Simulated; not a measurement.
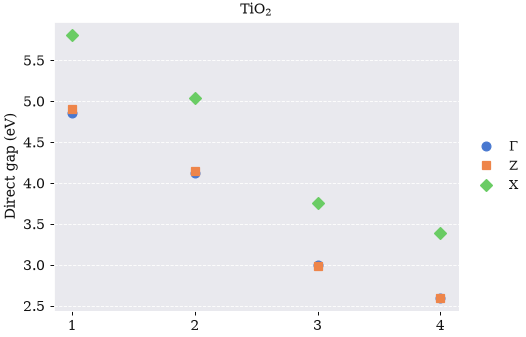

Direct gap at each named k point, by several methods on one cell of anatase TiO₂, space group I4_1/amd, 6 atoms in the primitive cell, relaxed with r2SCAN; a = 3.778 Å, c = 9.584 Å (tetragonal axes). All runs are without spin-orbit coupling and carry no moments. In reduced coordinates of the cell that was run, Z is (0, 0, 0.5) and X is (0.5, 0.5, −0.5). The cell is at 5 GPa in PBE. The smallest gap is indirect or lies off these points.

Which column is which method? They are PBE, HSE06, PBE0 and r2SCAN.

1 is PBE0; 2 is HSE06; 3 is r2SCAN; 4 is PBE.

| method | program | Γ (eV) | Z (eV) | X (eV) |
| --- | --- | --- | --- | --- |
| PBE | unnamed code | 2.60 | 2.60 | 3.39 |
| r2SCAN | unnamed code | 3.00 | 2.99 | 3.76 |
| HSE06 | unnamed code | 4.12 | 4.15 | 5.04 |
| PBE0 | unnamed code | 4.86 | 4.90 | 5.81 |

Does PBE0 open these direct gaps by one amount over PBE?

The shifts are +2.26 eV at Γ, +2.30 eV at Z and +2.42 eV at X, and at points that aren't plotted +2.49 eV (N), +2.43 eV (P), +2.46 eV (Σ) and +2.42 eV (Y): over the named points that both runs hold, a spread of 0.23 eV on a mean of 2.40 eV, so one shift describes them only roughly.

Settings. PBE: built-in PAW set, 8×8×8 k mesh, 420 eV cutoff, Fermi-Dirac smearing of 0.02 eV. r2SCAN: built-in PAW set, 8×8×8 k mesh, 500 eV cutoff, fixed occupations. HSE06: built-in PAW set, 4×4×4 k mesh, 420 eV cutoff, fixed occupations. PBE0: built-in PAW set, 4×4×4 k mesh, 420 eV cutoff, fixed occupations.

r2SCAN, HSE06 and PBE0: the PAW data sets were made with another functional. LDA, GGA and most meta-GGA functionals understate gaps. HSE06 and PBE0: the k mesh is coarse, so the values aren't converged, least of all with exact exchange. Over all k points computed the smallest gap is 2.15 eV in PBE, 2.53 eV in r2SCAN, 3.64 eV in HSE06 and 4.39 eV in PBE0. In reduced coordinates of the cell that was run, N is (0.5, 0, 0), P is (0.5, 0.5, −0.25), Σ is (0.578, 0, −0.289) and Y is (0.578, 0.422, −0.5).

Wall times with 6 atoms in the input: PBE band structure, 3 s; r2SCAN single point, 6.8 s; PBE0 single point, 28 s; HSE06 single point, 32 s. They ran on 4 threads of Intel Xeon 6975P-C (Granite Rapids). Launch command: `dft run input.yaml --threads 4 --pin off --max-ram 6451MiB --backend cpu --events-out ev --progress --plain --runs-dir out`. The times give a sense of scale, and aren't a controlled comparison. The hosts were shared, and the program was a development build.
